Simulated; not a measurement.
Ga₂O₃

Input file:

```
crystal:
  lattice:
    - [2.528724556, 1.4599598031, 4.5410352138]
    - [-2.528724556, 1.4599598031, 4.5410352138]
    - [0.0, -2.9199196063, 4.5410352138]
  atoms:
    - { symbol: Ga, position: [0.3430229312, 0.3430229312, 0.3430229312] }
    - { symbol: Ga, position: [0.1312854234, 0.1312854234, 0.1312854234] }
    - { symbol: Ga, position: [0.6569770688, 0.6569770688, 0.6569770688] }
    - { symbol: Ga, position: [0.8687145766, 0.8687145766, 0.8687145766] }
    - { symbol: O, position: [0.5498179388, 0.9434712724, 0.2569234686] }
    - { symbol: O, position: [0.2569234686, 0.5498179388, 0.9434712724] }
    - { symbol: O, position: [0.9434712724, 0.2569234686, 0.5498179388] }
    - { symbol: O, position: [0.4501820612, 0.0565287276, 0.7430765314] }
    - { symbol: O, position: [0.7430765314, 0.4501820612, 0.0565287276] }
    - { symbol: O, position: [0.0565287276, 0.7430765314, 0.4501820612] }
basis:
  ecutwfc: 420
kpoints:
  mp_grid: { grid: [6, 6, 6] }
hamiltonian:
  xc: pbe
scf:
  occupations: { method: gaussian, width: 0.05 }
output:
  forces: true
  stress: true
  eigenvalues: true
  write_density: true
  write_potential: true
  elf: true
  volumetric_format: npy
```

Launched as:

```sh
dft run input.yaml --threads 2 --pin off --max-ram 5120MiB --backend cpu --events-out ev --progress --plain --runs-dir out
```

Below, planes, directions and counts refer to the conventional cell (a = 5.06 Å, b = 5.06 Å, c = 13.62 Å, α = 90.00°, β = 90.00°, γ = 120.00°).

Space group R-3; not relaxed (largest force 1.1 eV/Å); computed pressure about 2 GPa in this cell.

Level of theory: DFT PBE, scalar-relativistic, plane waves, PAW.

### What will maps of the valence pseudo-density and electron localisation function show?

Ga–O (1.91 Å): the density is about 0.73 e/Å³ at the midpoint; the ELF peaks at about 0.80 in the valence shell of O, 0.6 Å from its nucleus, and is about 0.35 at the midpoint.
Ga–O (1.99 Å): ρ is about 0.61 e/Å³ halfway; the ELF peaks at about 0.85 in the valence shell of O, 0.6 Å from its nucleus, and is about 0.30 at the midpoint.

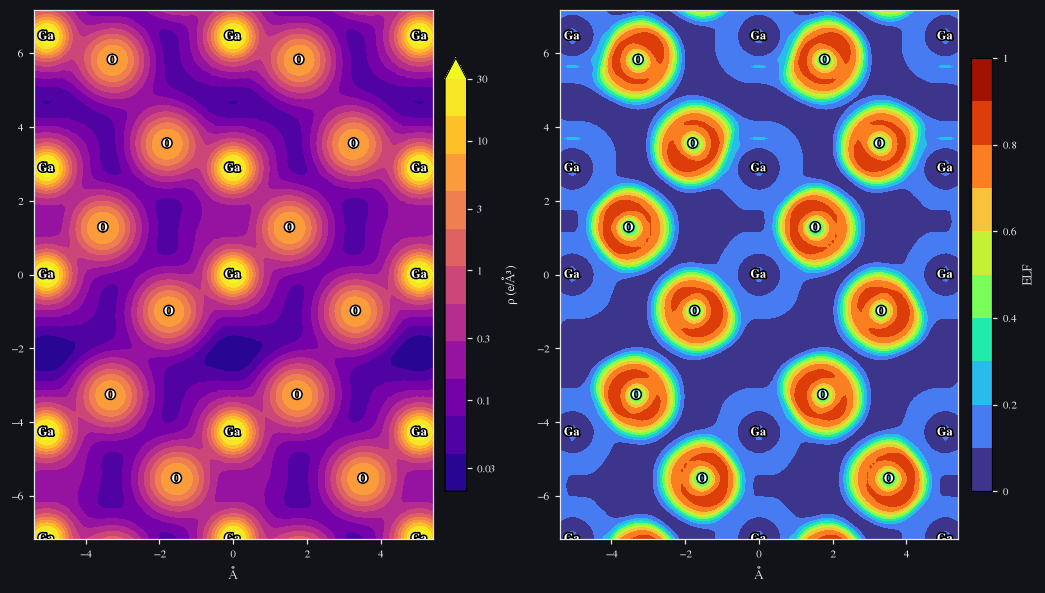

Computed valence pseudo-density and electron localisation function on the (100) plane of the conventional cell, in this order. 

In a PAW calculation such maps are meaningful between the atoms, not at the nuclei.

A run of the PBE single point behind this (10 atoms in its input) took 9.1 s on 2 threads of Intel Xeon Platinum 8259CL (Skylake/Cascade Lake), with a peak memory of 0.55 GiB. The host was shared with other jobs. The program was a development build.
